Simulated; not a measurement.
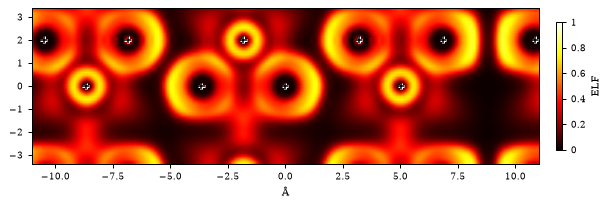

The electron localisation function on a plane through atoms (crosses mark nuclei in the plane).

The calculation used an electronic-structure code, DFT PBE+D3(BJ), scalar-relativistic, plane waves, PAW.

Candidates:
A. Ti$_{16}$Cl (slab), a = 5.77 Å, b = 5.77 Å, c = 24.86 Å, α = 90.00°, β = 90.00°, γ = 120.00°. Relaxed with some atoms or directions held in place (force components of up to 0.6 eV/Å remain); the program warned that a starting moment wasn't kept; spin-polarised, but the moments vanished.
B. InSb, a = 6.55 Å, b = 6.55 Å, c = 6.55 Å, α = 90.00°, β = 90.00°, γ = 90.00°. Space group F-43m.
C. Te$_{2}$W, a = 3.50 Å, b = 3.50 Å, c = 21.36 Å, α = 90.00°, β = 90.00°, γ = 120.00°. Space group P-6m2; a cell that goes back to a database of computed crystals (as listed there, or changed since), not necessarily the ambient phase.

**Which candidate gave the map?**

Candidate C: Te$_{2}$W on the (110) plane of the conventional cell, which holds Te and W. Te–W (2.72 Å): the ELF is about 0.60 at the midpoint.

Time and hardware: 3 timed runs behind this (inputs of 2 to 17 atoms) took 9.5 s to 4.2 min of wall time each, on 4 to 8 threads of various Arm Neoverse and Intel Xeon processors. The hosts were shared, so the times are rough. The program was a development build.
